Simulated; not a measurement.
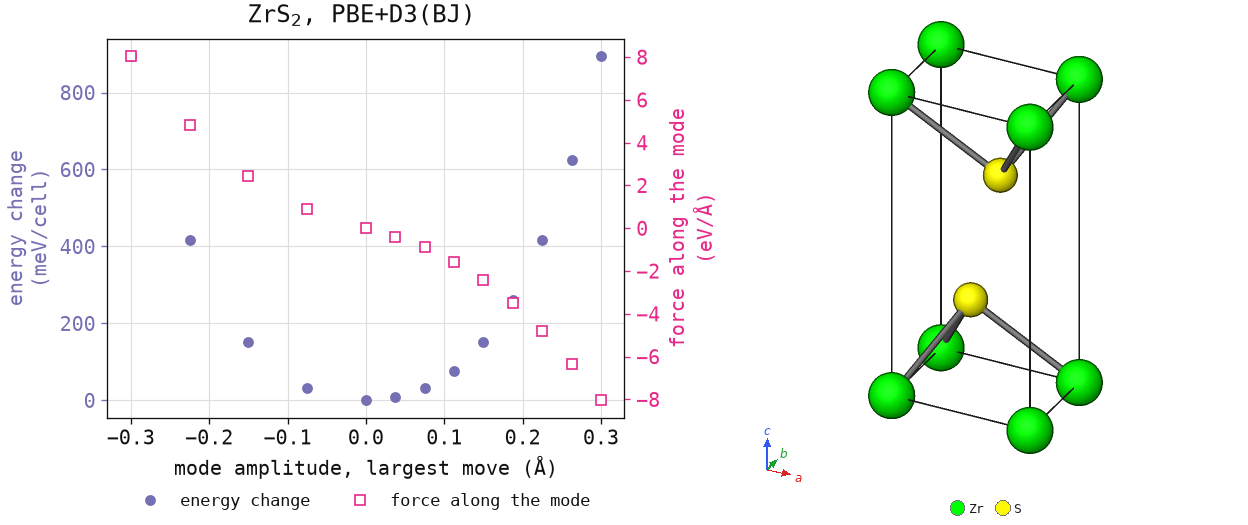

The plot gives the computed energy change and force along the mode against mode amplitude for ZrS₂, space group P-3m1 (No. 164). The cell is drawn beside the plot.

Starting cell:
```yaml
crystal:
  lattice:
    - [3.63000, 0.00000, 0.00000]
    - [-1.81500, 3.14367, 0.00000]
    - [0.00000, 0.00000, 5.85000]
  atoms:
    - { symbol: Zr, position: [0.00000, 0.00000, 0.00000] }
    - { symbol: S, position: [0.33333, 0.66667, 0.24920] }
    - { symbol: S, position: [0.66667, 0.33333, 0.75080] }
```

Displacement pattern for amplitude 1 (x, y, z for each atom, in the order of the cell):
```json
{"atom": "Zr1", "x": "0.00", "y": "-0.70", "z": "0.00"}
{"atom": "S2", "x": "0.00", "y": "1.00", "z": "0.00"}
{"atom": "S3", "x": "0.00", "y": "1.00", "z": "0.00"}
```

Calculation: a normal mode of the cell frozen into a crystal at growing amplitude, by plane-wave density functional theory with PAW datasets, free energies less that of the undisturbed cell; scalar-relativistic. Level: PBE with D3(BJ), no spin polarisation.

```json
{"setting": "wave cutoff", "value": "420 eV"}
{"setting": "k mesh", "value": "12×12×6"}
{"setting": "occupations", "value": "Gaussian"}
{"setting": "smearing width", "value": "0.05 eV"}
{"setting": "k shift", "value": "(0, 0, 0) (mesh steps)"}
{"setting": "start", "value": "as given"}
```

The points at mode amplitude −0.225, −0.075, 0.15 and 0.3 follow from computed ones by symmetry.

> Is the given structure stable along this path?

Yes: the energy rises on both sides of the starting structure, which is therefore a minimum along this path.

> How does the force along the mode vary with mode amplitude?

It falls from 8.0 eV/Å at mode amplitude −0.3000 Å to −8.0 eV/Å at 0.3000 Å, and changes sign near 0.000 Å.

Keep in mind: reference crystal is not relaxed.

The computed values:

```csv
"mode amplitude, largest move (Å)",energy change (meV/cell),force along the mode (eV/Å)
-0.3000,894.8,8.0
-0.2250,417.2,4.8
-0.1500,150.9,2.4
-0.0750,31.4,0.9
0.0000,0.0,0.0
0.0375,7.4,-0.4
0.0750,31.4,-0.9
0.1125,76.9,-1.6
0.1500,150.9,-2.4
0.1875,261.6,-3.5
0.2250,417.2,-4.8
0.2625,625.7,-6.3
0.3000,894.8,-8.0
```

Cost: 9 of the runs behind this (PBE+D3(BJ) single point; inputs of 3 atoms) needed 4.7 to 10 s of wall time each (median 5.1 s), on 1 to 2 threads of AMD EPYC (Zen 3) or Intel Xeon 6975P-C (Granite Rapids). Launch command of the longest: `dft run input.yaml --threads 1 --pin off --max-ram 2560MiB --backend cpu --events-out ev --progress --plain --runs-dir out`. The hosts were shared, and the program was a development build.
